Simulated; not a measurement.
## Single-point calculation, with input and output: Al$_{63}$As (charge +1) (part 1 of 2)

Al$_{63}$As (defect cell, 64 atoms in the cell, total charge +1), computed with DFT PBE, scalar-relativistic, plane waves, PAW, spin-polarised.

The structure derives from a Materials Project entry.

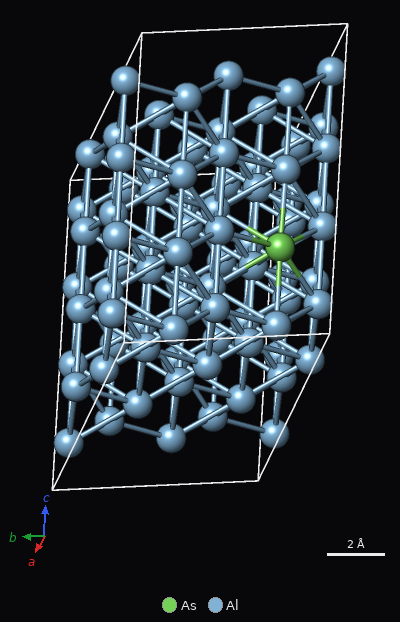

Figure 1. The input geometry (ball-and-stick view of the cell of the calculation, seen at an oblique angle). An atom can appear more than once, as a periodic image. Near neighbours in the periodic cell (some may lie outside the picture): As has 12 Al at 2.80 to 3.00 Å; Al has 12 Al at 2.79 to 2.94 Å; Al has 11 Al at 2.79 to 2.99 Å and 1 As at 2.80 to 3.00 Å.

### Key numbers

| quantity | value |
| --- | --- |
| outcome | converged |
| electrons treated | 203 |
| free energy | −38723.2673 eV |
| Fermi energy | 7.852 eV |
| gap on the k-point mesh | none (metallic) |
| net moment of the cell | 0.00 μB |
| integrated absolute moment | 0.00 μB |
| largest force (length of the vector) | 0.067 eV/Å |
| hardware | 4 threads of Arm Neoverse V2, 24 GiB of memory available, shared host |
| wall time | 4.5 min (CPU time 18 min) |
| peak memory | 5.3 GiB |

The program warns: starting moments were lost or changed. The cell is charged and computed with a neutralising background, so its energy and pressure depend on the cell and aren't those of a real crystal.

### Input
```yaml
crystal:
  lattice:
    - [-2.812455, -4.871316, 9.7337]
    - [-2.812455, -4.871316, -9.7337]
    - [11.249821, 0.0, 0.0]
  atoms:
    - { symbol: As, position: [0.1077925789, 0.2326275342, 0.3363536756], spin: 0.2 }
    - { symbol: Al, position: [0.104027617, 0.7292176918, 0.8331488551] }
    - { symbol: Al, position: [0.3545349567, 0.4793875097, 0.83322161] }
    - { symbol: Al, position: [0.6040532551, 0.2289059832, 0.8328254541] }
    - { symbol: Al, position: [0.8537306789, 0.4789962775, 0.5837018295] }
    - { symbol: Al, position: [0.1039827997, 0.2277663731, 0.5854633782], spin: 0.2 }
    - { symbol: Al, position: [0.6050965469, 0.2291915501, 0.3335362134] }
    - { symbol: Al, position: [0.3540314831, 0.9789621168, 0.3331789843] }
    - { symbol: Al, position: [0.6040596544, 0.7291740656, 0.3330291862] }
    - { symbol: Al, position: [0.8531565095, 0.4798926503, 0.3334264881] }
    - { symbol: Al, position: [0.853037041, 0.9782578757, 0.081964519], spin: 0.2 }
    - { symbol: Al, position: [0.1038052533, 0.7292074129, 0.0836008593] }
    - { symbol: Al, position: [0.3534419564, 0.4784947545, 0.0820124919] }
    - { symbol: Al, position: [0.6030005415, 0.2289048117, 0.0831802748] }
    - { symbol: Al, position: [0.6045621393, 0.7294145769, 0.8331090438] }
    - { symbol: Al, position: [0.8539848573, 0.4791434179, 0.8330971266] }
    - { symbol: Al, position: [0.103781228, 0.2286038395, 0.8332027591] }
    - { symbol: Al, position: [0.3562743164, 0.4820300039, 0.5846376307], spin: 0.2 }
    - { symbol: Al, position: [0.6055410113, 0.2293038026, 0.5837897175] }
    - { symbol: Al, position: [0.8540586794, 0.9790828596, 0.8330747373] }
    - { symbol: Al, position: [0.3542556229, 0.978582824, 0.5835104298] }
    - { symbol: Al, position: [0.6047631834, 0.7297071096, 0.5846966549] }
    - { symbol: Al, position: [0.85376037, 0.9788607747, 0.3345615971], spin: 0.2 }
    - { symbol: Al, position: [0.1042929928, 0.730133693, 0.3337401277] }
    - { symbol: Al, position: [0.3560422276, 0.4810086895, 0.3333055695], spin: 0.2 }
    - { symbol: Al, position: [0.3546476323, 0.9795944129, 0.0833223589] }
    - { symbol: Al, position: [0.6045130488, 0.7297028117, 0.0825701316] }
    - { symbol: Al, position: [0.8541037363, 0.4803808319, 0.0831547156] }
    - { symbol: Al, position: [0.1036793668, 0.2296457868, 0.0819255007], spin: 0.2 }
    - { symbol: Al, position: [0.3542056908, 0.9791003621, 0.8333303008] }
    - { symbol: Al, position: [0.8547323093, 0.9798784383, 0.5851302775] }
    - { symbol: Al, position: [0.1047093361, 0.7303684444, 0.5839649817] }
    - { symbol: Al, position: [0.1461167105, 0.0188140926, 0.1649295442] }
    - { symbol: Al, position: [0.1451108845, 0.520592988, 0.666150647] }
    - { symbol: Al, position: [0.3960023495, 0.2707768867, 0.6658036418] }
    - { symbol: Al, position: [0.6458910834, 0.0208457663, 0.6669422765] }
    - { symbol: Al, position: [0.8938573795, 0.2718163335, 0.4151831317] }
    - { symbol: Al, position: [0.1476816122, 0.0186644746, 0.4160462389] }
    - { symbol: Al, position: [0.6474836395, 0.0221923376, 0.1669148175] }
    - { symbol: Al, position: [0.3962701404, 0.7707701348, 0.1663977203] }
    - { symbol: Al, position: [0.6456479422, 0.5210824735, 0.1663914392] }
    - { symbol: Al, position: [0.891772793, 0.2716691224, 0.1634533301] }
    - { symbol: Al, position: [0.8952933707, 0.7696928317, 0.9154750255] }
    - { symbol: Al, position: [0.1457185824, 0.5206735007, 0.9165959025] }
    - { symbol: Al, position: [0.3955310789, 0.270696707, 0.9162435643] }
    - { symbol: Al, position: [0.6446930142, 0.0197422791, 0.9153852631] }
    - { symbol: Al, position: [0.6451702772, 0.5204077237, 0.6667555063] }
    - { symbol: Al, position: [0.8962504304, 0.2715999325, 0.6665383604] }
    - { symbol: Al, position: [0.1465815611, 0.0207067373, 0.6675253351] }
    - { symbol: Al, position: [0.3991090552, 0.2685371962, 0.4154187319] }
    - { symbol: Al, position: [0.6455376029, 0.0214006509, 0.4162091535] }
    - { symbol: Al, position: [0.8959460556, 0.7709955345, 0.6670273468] }
    - { symbol: Al, position: [0.3943255281, 0.7700663336, 0.4159867267] }
    - { symbol: Al, position: [0.6459691485, 0.5206930696, 0.4163381034] }
    - { symbol: Al, position: [0.8977050796, 0.772608647, 0.1677152472] }
    - { symbol: Al, position: [0.1450093049, 0.5206960002, 0.1671371065] }
    - { symbol: Al, position: [0.3950255341, 0.2695940079, 0.1662962298] }
    - { symbol: Al, position: [0.3961278356, 0.7708183403, 0.9165261335] }
    - { symbol: Al, position: [0.6459315562, 0.5213450327, 0.9164140635] }
    - { symbol: Al, position: [0.8953229546, 0.2707508701, 0.9152175567] }
    - { symbol: Al, position: [0.1462505206, 0.0206432032, 0.9158913056] }
    - { symbol: Al, position: [0.395497249, 0.7709389933, 0.6669054578] }
    - { symbol: Al, position: [0.8965208363, 0.7708172841, 0.4161431522] }
    - { symbol: Al, position: [0.1423648587, 0.523001825, 0.4158621566] }
magnetization:
  spin_polarized: true
total_charge: 1
basis:
  ecutwfc: 420
  fft_grid_basis: typed
kpoints:
  mp_grid: { grid: [2, 2, 2] }
hamiltonian:
  xc: pbe
  pseudopotentials: { kind: paw }
scf:
  occupations: { method: gaussian, width: 0.05 }
output:
  forces: true
  stress: false
  eigenvalues: true
  bader: true
  write_density: true
  volumetric_format: npy
  populations: true
```

Command:
```bash
dft run input.yaml --threads 4 --pin off --max-ram 10240MiB --backend cpu --events-out ev --progress --plain --runs-dir out
```

### The program's output
```
Engine: dft, aarch64-unknown-linux-gnu
Pseudopotentials: kind: paw
Pseudopotential: As, paw, valence charge 15, recommended cutoff 420 eV (normal), As.paw
Pseudopotential: Al, paw, valence charge 3, recommended cutoff 420 eV (normal), Al.paw
Functional definition: PBE
  parameter kappa = 0.804
  parameter beta = 0.06672455060314922
  exchange = pbe_x(kappa = kappa, mu = beta*pi^2/3)
  correlation = pbe_c(beta = beta)
Crystal: 64 atoms, lattice volume = 1066.841 Å³
Basis set: ecut = 420 eV, 20787 PW (Γ), exchange–correlation on 160×160×160 points (8 copies of the dense FFT grid, shifted against one another)
Bands: 167, of which v1, the nominal top of the filled ones, is band 102 counted from 1 (101 counted from 0)
Symmetry: 1 space group operations
Space group: P1 (ITA 1), of the structure as read, at distance tolerance 1.0e-4 Å
Magnetic group: BNS 1.1 (UNI 1), of the structure as read, at distance tolerance 1.0e-4 Å
k-points: 8
Non-local potential: As, projectors of the file, l = 0: 2, l = 1: 2, l = 2: 3, l = 3: 1
Non-local potential: Al, projectors of the file, l = 0: 2, l = 1: 2, l = 2: 1
PAW form: soft (Blöchl's): semilocal exchange-correlation on the pseudo side does not see the compensation charge
PAW one-centre angular grid: As, 590 points (default); XC on 64 Gauss nodes
PAW one-centre angular grid: Al, 110 points (default); XC on 64 Gauss nodes
Initial density: superposition of atomic densities (chi_scale 0.1, normalization cell, long waves kept (reshape's long-wave potential 0.26 eV rms))
Starting moments: Σ|m| = 1.4 μB on 7 of 64 sites
Initial wavefunctions: pseudopotential atomic-orbital guess
Functional: x = pbe(κ = 0.804, μ = 0.2195149727645171), c = pbe(β = 0.06672455060314922)
SCF iter   1: F=—  HF=-38729.866486 eV  |F-HF|=—  |Δ(HF+E_count)|=         —  Δρ=1.51e-2 (↑1.51e-2 ↓1.37e-2)  dr2=4.48e1  dr2_m=5.90e-2  M=0.466 μB ∫|m|=0.481 μB  β_m=0.30  ethr=3.10e-3  ⟨swp⟩=5.8  Hψ=12228  notcnv=0  defer=166
preconditioner: auto → Kerker (q_TF=auto, 2.069 Å⁻¹)  [metal: Δε(μ)=0.011 eV  Ē_g=6.722 eV  σ=0.050 eV  W_gap=0.12  n_scr=166 (ndim 8)  ℏωp=15.8 eV  f_vac=0.000  D(μ)=30.45/eV (n_scr^D=192)]
spin=Collinear: Kerker preconditioning applied to the charge; magnetization (m = ρ↑ − ρ↓) channel mixes plain (no charge-response kernel on spin).
SCF iter   2: F=—  HF=-38726.927844 eV  |F-HF|=—  |Δ(HF+E_count)|=    2.94e0  Δρ=1.13e-2 (↑1.13e-2 ↓1.03e-2)  dr2=2.21e1  dr2_m=3.01e-2  M=0.406 μB ∫|m|=0.423 μB  β_m=0.30  ethr=3.10e-3  ⟨swp⟩=1.5  Hψ=3107  notcnv=0  defer=430
SCF iter   3: F=—  HF=-38723.547324 eV  |F-HF|=—  |Δ(HF+E_count)|=    3.38e0  Δρ=3.58e-3 (↑3.58e-3 ↓3.51e-3)  dr2=9.87e-1  dr2_m=1.53e-2  M=0.447 μB ∫|m|=0.448 μB  β_m=0.30  ethr=3.10e-3  ⟨swp⟩=3.1  Hψ=6035  notcnv=0  defer=740
SCF iter   4: F=—  HF=-38723.354494 eV  |F-HF|=—  |Δ(HF+E_count)|=   1.93e-1  Δρ=2.43e-3 (↑2.43e-3 ↓2.11e-3)  dr2=2.00e-1  dr2_m=7.80e-3  M=0.430 μB ∫|m|=0.431 μB  β_m=0.30  ethr=4.86e-4  ⟨swp⟩=2.6  Hψ=4023  notcnv=0  defer=843
SCF iter   5: F=—  HF=-38723.274467 eV  |F-HF|=—  |Δ(HF+E_count)|=   8.00e-2  Δρ=7.20e-4 (↑6.77e-4 ↓7.20e-4)  dr2=1.81e-2  dr2_m=4.10e-3  M=0.394 μB ∫|m|=0.394 μB  β_m=0.30  ethr=9.84e-5  ⟨swp⟩=2.0  Hψ=3629  notcnv=0  defer=849
SCF iter   6: F=—  HF=-38723.265029 eV  |F-HF|=—  |Δ(HF+E_count)|=   9.44e-3  Δρ=5.47e-4 (↑4.61e-4 ↓5.47e-4)  dr2=3.03e-3  dr2_m=2.19e-3  M=0.357 μB ∫|m|=0.358 μB  β_m=0.30  ethr=8.91e-6  ⟨swp⟩=2.0  Hψ=3454  notcnv=0  defer=849
SCF iter   7: F=—  HF=-38723.265450 eV  |F-HF|=—  |Δ(HF+E_count)|=   4.21e-4  Δρ=4.19e-4 (↑3.18e-4 ↓4.19e-4)  dr2=8.09e-4  dr2_m=1.21e-3  M=0.322 μB ∫|m|=0.323 μB  β_m=0.30  ethr=1.49e-6  ⟨swp⟩=2.4  Hψ=3414  notcnv=0  defer=849
Mixer restart at iter 7: flushing history
spin-set hold released at iteration 7 (site moments contracting): the magnetisation degrees of freedom join the quasi-Newton model from the next iteration; the mixer history was flushed
SCF iter   8: F=—  HF=-38723.265879 eV  |F-HF|=—  |Δ(HF+E_count)|=   4.29e-4  Δρ=3.04e-4 (↑2.45e-4 ↓3.04e-4)  dr2=3.00e-4  dr2_m=6.76e-4  M=0.292 μB ∫|m|=0.292 μB  β_m=0.62  ethr=3.98e-7  ⟨swp⟩=2.0  Hψ=2876  notcnv=0  defer=849
SCF iter   9: F=—  HF=-38723.266886 eV  |F-HF|=—  |Δ(HF+E_count)|=   1.01e-3  Δρ=7.45e-5 (↑6.68e-5 ↓7.45e-5)  dr2=2.14e-5  dr2_m=4.71e-5  M=0.190 μB ∫|m|=0.191 μB  β_m=0.65  ethr=1.48e-7  ⟨swp⟩=2.1  Hψ=3464  notcnv=0  defer=849
SCF iter  10: F=—  HF=-38723.267184 eV  |F-HF|=—  |Δ(HF+E_count)|=   2.98e-4  Δρ=3.91e-5 (↑3.83e-5 ↓3.91e-5)  dr2=5.69e-7  dr2_m=1.45e-5  M=0.143 μB ∫|m|=0.143 μB  β_m=0.82  ethr=1.06e-8  ⟨swp⟩=2.0  Hψ=4270  notcnv=0  defer=855
SCF iter  11: F=—  HF=-38723.267251 eV  |F-HF|=—  |Δ(HF+E_count)|=   6.62e-5  Δρ=2.05e-5 (↑2.03e-5 ↓2.05e-5)  dr2=2.56e-7  dr2_m=4.06e-6  M=0.090 μB ∫|m|=0.091 μB  β_m=0.91  ethr=2.80e-10  ⟨swp⟩=3.2  Hψ=5026  notcnv=0  defer=855
SCF iter  12: F=—  HF=-38723.267278 eV  |F-HF|=—  |Δ(HF+E_count)|=   2.76e-5  Δρ=8.76e-6 (↑8.61e-6 ↓8.76e-6)  dr2=6.82e-8  dr2_m=7.32e-7  M=0.036 μB ∫|m|=0.036 μB  β_m=0.96  ethr=4.93e-11  ⟨swp⟩=13.7  Hψ=18163  notcnv=0
SCF iter  13: F=—  HF=-38723.267284 eV  |F-HF|=—  |Δ(HF+E_count)|=   5.44e-6  Δρ=1.91e-6 (↑1.91e-6 ↓1.75e-6)  dr2=2.14e-8  dr2_m=3.19e-8  M=0.005 μB ∫|m|=0.005 μB  β_m=0.98  ethr=3.36e-11  ⟨swp⟩=5.0  Hψ=9890  notcnv=0
SCF iter  14: F=—  HF=-38723.267284 eV  |F-HF|=—  |Δ(HF+E_count)|=   1.79e-7  Δρ=5.47e-7 (↑5.42e-7 ↓5.47e-7)  dr2=1.82e-9  dr2_m=2.85e-9  M=0.000 μB ∫|m|=0.001 μB  β_m=0.99  ethr=1.05e-11  ⟨swp⟩=3.9  Hψ=7444  notcnv=0
SCF iter  15: F=-38723.267284 eV  HF=-38723.267284 eV  |F-HF|=2.84e-10  |Δ(HF+E_count)|=   1.57e-8  Δρ=1.32e-7 (↑1.28e-7 ↓1.32e-7)  dr2=2.61e-10  dr2_m=1.58e-10  M=0.000 μB ∫|m|=0.000 μB  ethr=1.00e-12  ⟨swp⟩=3.1  Hψ=5532  notcnv=0
SCF 1 converged in 15 iterations: F = -38723.267284 eV  dr2 = 2.61e-10
  greatest PAW one-centre occupation: 0.999 electrons in one spin orbital (limit 2), on the As atom at site 0 (counted from 0), in its partial waves of l = 2
```

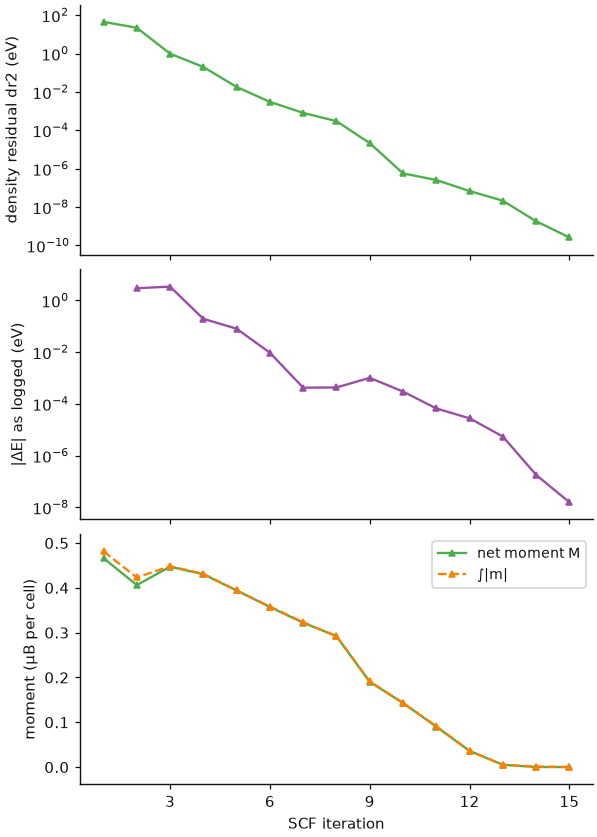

Figure 2. Convergence of the self-consistent field: density residual dr2, size of the energy change and magnetic moment against the SCF iteration. The residual falls at every step. The net moment goes from 0.5 to 0.0 μB per cell, and ∫|m| falls to zero.

```
WARN: the starting moments were not kept: the SCF closed with an absolute magnetisation of 1.6e-4 μB, where they sum to 1.4 μB in size (7 sites). That is at most 0.1 of that sum. Measured as dr2_m measures the in/out step, that magnetisation stands 1.1e-10 eV from none, at or under the dr2_threshold of 1.0e-7 eV: it is no larger than a step whose dr2_m would equal this threshold. The system may hold no moment; this SCF shows only that its start led to no more than that. To try another start: raise the starting moments (crystal.atoms[].spin, magnetization.per_species, magnetization.initial_magnetization, or on a non-collinear deck that types none of these the spinor_matrix: blocks that start its atoms; where the total moment is fixed, keep their sum and leave initial_magnetization as it is; typed ones take the place of any that the run laid by itself, positive ones on a crystal's lanthanoids without a Hubbard term where scf.initial_density.shell_occupations: [] is typed) or, if the notice of its spin-set hold's release reads "site moments contracting" or "site moments show no strong build", lengthen the hold (scf.mixing.spin_hold: { on: { confirm: 4 } }). Each may lead to a state that holds a moment. A second SCF, from the converged charge density, with the starting moments and any scf.initial_density.shell_occupations laid on it anew, would have followed, and was not run: the deck does not ask for one (magnetization.retry_lost_moments is false, the default). To let it run, set magnetization.retry_lost_moments: true and run the deck again, where that key's refused combinations let it; where memory then withholds it, that run's warning says so.
SCF converged after 15 iterations
Magnetization: 0.0001 μB (101.5000 up, 101.5000 down)
Absolute magnetization: 0.0002 μB (∫|ρ↑−ρ↓|, with the PAW one-centre terms)
Spin contamination: 0.0000 ħ² per cell (⟨S²⟩ above its minimum at these occupations)
Per-site moments (μB) at R_I (Å): [(1.6687829924166629e-6, 1.153710572109613), (2.524239578136823e-6, 1.1584838154676347), (-3.547619532104403e-7, 1.1568377270386296), (2.5352651409017676e-6, 1.1578650739058958), (9.78889680838828e-7, 1.155443594860143), (-3.3024963302494674e-8, 1.1489178315936313), (1.397557419560282e-6, 1.1575664509826873), (7.697158128959256e-7, 1.15812268722447), (-3.7950494767102435e-7, 1.1519228984785752), (7.421771029770691e-7, 1.1575664509826873), (-4.379805376358992e-8, 1.15437227271542), (1.765220810768117e-6, 1.1556942098013505), (-1.5350469837863013e-6, 1.1567203304544655), (1.7396158681241058e-6, 1.1550523178725174), (2.5865955167142277e-7, 1.1515791051415982), (2.2250632212981352e-6, 1.1565532719871328), (2.927387925944841e-7, 1.1489178315936313), (-1.3058060775401274e-7, 1.151109560217429), (9.248536904660481e-7, 1.155443594860143), (-3.458651997139383e-7, 1.1523073213569717), (9.707407875986576e-7, 1.1560105015616233), (-1.7337922305473754e-6, 1.151109560217429), (-1.7511078159914067e-6, 1.1551773333731439), (1.4029756308394171e-6, 1.1577805574219435), (-1.8082297244693117e-6, 1.1519228984785752), (1.7814989046320884e-6, 1.1550523178725174), (-1.5671672391436016e-6, 1.1547682387852543), (1.7755467972138434e-6, 1.1556942098013505), (-6.697877708518815e-8, 1.1531306710655032), (2.2108872057560175e-6, 1.1566143557592687), (-1.7796124331309813e-6, 1.1523073213569717), (9.165022896136483e-7, 1.1560105015616233), (-2.7508787272433844e-7, 1.15419989536724), (8.051150991627744e-7, 1.1560581991600947), (7.918076306810239e-7, 1.1551499189841392), (1.1712326583007113e-6, 1.1553820294940043), (-4.075951783322627e-7, 1.1515512181013015), (-3.7015241672642053e-7, 1.1517706378343697), (4.618422274517761e-7, 1.1515512181013015), (-1.9856346865105838e-7, 1.1594329822023313), (-2.0202743457990316e-7, 1.159972918866571), (-2.521451049952439e-7, 1.1539765982441028), (9.019472840934865e-7, 1.1552123135780115), (7.877664433562584e-7, 1.1576929902039026), (7.903761513618114e-7, 1.155945018000206), (9.001277538909777e-7, 1.1542922436048562), (1.1074663011590298e-6, 1.1551499189841392), (1.1714652642391404e-6, 1.1560581991600947), (1.1176772203780709e-6, 1.1530135268726263), (-3.6900139650847675e-7, 1.152755143454651), (-2.9938108072312455e-7, 1.1595950868679437), (1.1765254437817015e-6, 1.1552123135780115), (-1.9527340319135296e-7, 1.1559466750001943), (-2.1114493139231383e-7, 1.1559229446128751), (4.2235940309702427e-7, 1.1517706378343697), (4.867097151604646e-7, 1.1547854339109866), (4.222669721563697e-7, 1.152755143454651), (7.649035476801731e-7, 1.1569690493290228), (7.272165790992434e-7, 1.156587964115516), (8.382235683312348e-7, 1.1551556287824125), (8.312832763822179e-7, 1.1530135268726263), (1.151033858412944e-6, 1.1542922436048562), (-2.455981738920898e-7, 1.1563125450430263), (-4.275160413673909e-7, 1.1547854339109866)]
Free energy (F): -38723.267284 eV
Harris-Foulkes:  -38723.267284 eV  (|F-HF|=2.84e-10)
Internal energy: -38723.188370 eV  (E = F + TS)
E sigma→0 (E₀):  -38723.227827 eV
Entropy (-TS):   -0.078914 eV (-1.233 meV/atom)
Fermi energy:    7.851753 eV
--- Per-component energies (eV) ---
  E_band       = 392.867673
  E_kinetic    = 1518.140850
  E_local      = -2360.620217  (includes V_loc(G=0)·N_el)
  E_nonlocal   = -24.605687
  E_hartree    = 1571.355941
  E_xc         = -2569.608348
  E_vxc        = -1887.059663  (∫ρ·V_xc dr)
  E_paw        = -31274.375544  (= ΣΔE_a)
  E_vpaw       = 4.300452  (= ΣTr[D̂ρ^β])
  E_aug_tail   = -0.000124  (compensation charges beyond the density's cutoff)
  E_ewald      = -5583.475240
  E_smearing   = -0.078914  (= −TS)
  E_closure    = 0.000000  (closes the sum)
  E_deformation_potential = 15.029946  (in the stress; not in F)
  Σ components = -38723.267284   (vs F -38723.267284, Δ=0.00e0)
```
